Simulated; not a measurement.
Consider W3O.

Input file:

```
crystal:
  lattice:
    - [4.8845028706, 0.0, 0.0]
    - [0.0, 4.8845028706, 0.0]
    - [0.0, 0.0, 4.8845028706]
  atoms:
    - { symbol: W, position: [0.5, 0.7506486555, 0.0] }
    - { symbol: W, position: [0.0, 0.5008337716, 0.75] }
    - { symbol: W, position: [0.25, 0.0008337716, 0.5] }
    - { symbol: W, position: [0.5, 0.2506486555, 0.0] }
    - { symbol: W, position: [0.0, 0.5008337716, 0.25] }
    - { symbol: W, position: [0.75, 0.0008337716, 0.5] }
    - { symbol: O, position: [0.5, 0.4733852137, 0.5] }
    - { symbol: O, position: [0.0, -0.0266147863, 0.0] }
basis:
  ecutwfc: 420
kpoints:
  mp_grid: { grid: [8, 8, 8] }
hamiltonian:
  xc: pbe
scf:
  occupations: { method: gaussian, width: 0.15 }
output:
  forces: true
  stress: true
  eigenvalues: true
  write_density: true
  write_potential: true
  elf: true
  volumetric_format: npy
```

Launched as:

```sh
dft run input.yaml --threads 2 --pin off --max-ram 5120MiB --backend cpu --events-out ev --progress --plain --runs-dir out
```

Below, planes, directions and counts refer to the conventional cell (a = 4.88 Å, b = 4.88 Å, c = 4.88 Å, α = 90.00°, β = 90.00°, γ = 90.00°).

Space group P4₂mc; a cell that goes back to a database of computed crystals (as listed there, or changed since), not necessarily the ambient phase; not relaxed (largest force 0.6 eV/Å).

These are results of DFT PBE, scalar-relativistic, plane waves, PAW, not measurements.

**Predict the valence pseudo-density and electron localisation function between the atoms.**

W–W (2.44 Å): the density is about 0.7 e/Å³ at the midpoint; the ELF is about 0.40 at the midpoint.
W–O (2.61 Å): the density is about 0.25 e/Å³ at the midpoint; the ELF is about 0.10 at the midpoint (no shared electron pair shows on this line).
W–O (2.85 Å): ρ is about 0.17 e/Å³ halfway; the ELF is about 0.10 at the midpoint; no localised pair shows between them.

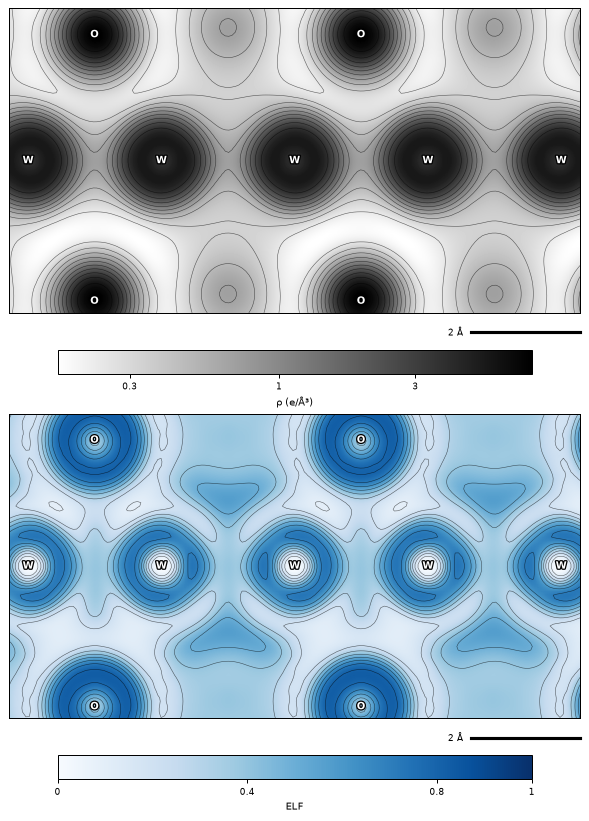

Computed valence pseudo-density and electron localisation function on the (010) plane of the conventional cell, in this order. 

Core electrons are frozen (PAW), and the valence fields are smoothed inside the atomic spheres.

Run time: the PBE single point behind this (8 atoms in its input) took 49 s (wall time) on 2 threads of Intel Xeon at 2.5 GHz (Skylake/Cascade Lake), with a peak memory of 0.64 GiB. The host was shared, and the program was a development build.
